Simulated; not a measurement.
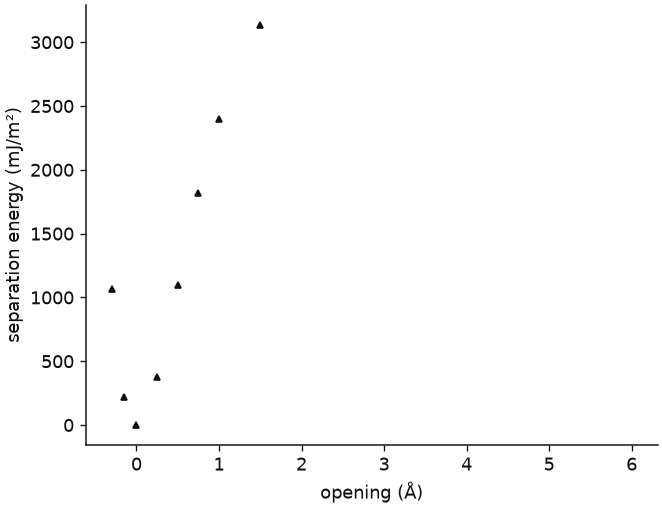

Plotted: separation energy against opening for Pt, space group Fm-3m (No. 225).

Starting cell:
```
CELL_PARAMETERS angstrom
1.95903 -1.95903 0.00000
1.95903 0.00000 -1.95903
7.83612 7.83612 7.83612
ATOMIC_POSITIONS crystal
Pt 0.66667 0.66667 0.08332
Pt 0.00000 0.00000 0.91665
Pt 0.33333 0.33333 0.24998
Pt 0.66667 0.66667 0.58332
Pt 0.00000 0.00000 0.41665
Pt 0.33333 0.33333 0.74998
```

Computed with an electronic-structure code: rigid opening of a crystal across a plane by lengthening cell vector c along the normal, one cut a cell, unrelaxed, by plane-wave density functional theory with PAW datasets, free energies less that of the undisturbed cell; scalar-relativistic. Level: PBEsol, no spin polarisation.

wave cutoff 420 eV; k mesh 24×24×5; occupations Gaussian; smearing width 0.15 eV; k shift (0, 0, 0) (mesh steps); start relaxed; height of the cut 0 (fraction of cell vector c).

The points at opening 2.00 Å, 3.00 Å, 4.50 Å and 6.00 Å are left out of the plot. What values does the calculation give there?

```csv
opening (Å),separation energy (mJ/m²)
2.00,3475.4
3.00,3667.5
4.50,3692.1
6.00,3693.6
```

Time and hardware: 12 of the runs behind this (PBEsol single point; inputs of 6 atoms) needed 33 to 94 s of wall time each (median 42 s), on 2 threads of Arm Neoverse V2. Launch command: `dft run input.yaml --threads 2 --pin off --max-ram 5120MiB --backend cpu --events-out ev --progress --plain --runs-dir out`. The hosts were shared, and the program was a development build.
